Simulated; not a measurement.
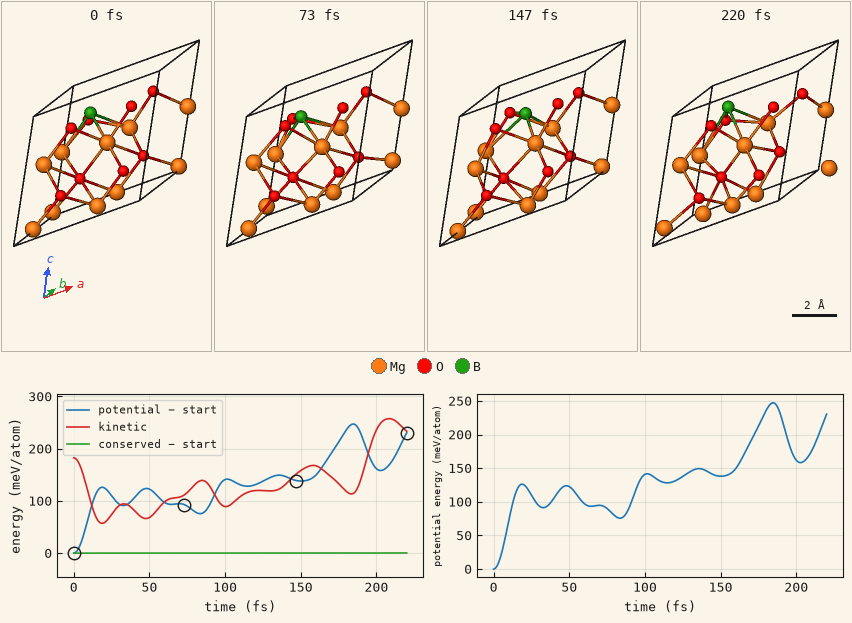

First-principles dynamics of MgO with an interstitial B (17 atoms in the cell), 220 fs long. Frames and the history of the run. The picture is a ball-and-stick view of the reduced simulation cell, seen slightly off an axis. Bonds to atoms that aren't drawn are left out. Lengths and directions refer to the drawn axes.

Theory: DFT PBE, scalar-relativistic, plane waves, PAW. Settings: plane-wave cutoff 420 eV; k-point mesh 2 × 2 × 2; Fermi-Dirac smearing 0.05 eV; spin collinear; Nosé-Hoover thermostat (NVT); set temperature 1500 K; time step 1 fs; thermostat time 100.0 fs.

What happens in this trajectory?

Answer. In the second half of the run the atoms are, in the root-mean-square, this far from where they began (common drift taken out): B 0.44 Å, O 0.30 Å, Mg 0.26 Å. Against the typical shortest distance between atoms in the first frame, about 2.1 Å these are wide excursions, but the first-neighbour bonds of the start all hold: the network flexes, or its layers or units shift against each other, without breaking. Over the second half the temperature averages 1325 K (spread ±398 K). The temperature is still climbing (901 K in the second quarter, 1532 K in the last), so the run isn't equilibrated. The potential energy is still drifting at the end, so the run hasn't reached equilibrium. The potential energy in the second half lies on average 171 meV per atom above the first frame. The conserved quantity stays between 0 and 0.33 meV per atom of its start. A straight-line fit has a slope that amounts to +0.16 meV per atom over 220 fs (0.1 % of the mean kinetic energy), its mean offset in the second half is 0.2 %, and the ripple about the line is under 0.1 % of the kinetic energy's fluctuation. With a drift under 2 % and a ripple under 7 %, the integration is accurate.

Limits of the set-up: the periodic images lie only 6.3 Å apart, so the values are limited by the cell's size.

PAW datasets: the set soft_1.

The PBE dynamics run behind this (17 atoms in its input) took 27 min (wall time) on 2 threads of Arm Neoverse V1, with a peak memory of 0.64 GiB. The command was `dft run input.yaml --threads 2 --pin off --max-ram 5120MiB --backend cpu --events-out ev --progress --plain --runs-dir out`. The host was shared with other jobs. The program was a development build.
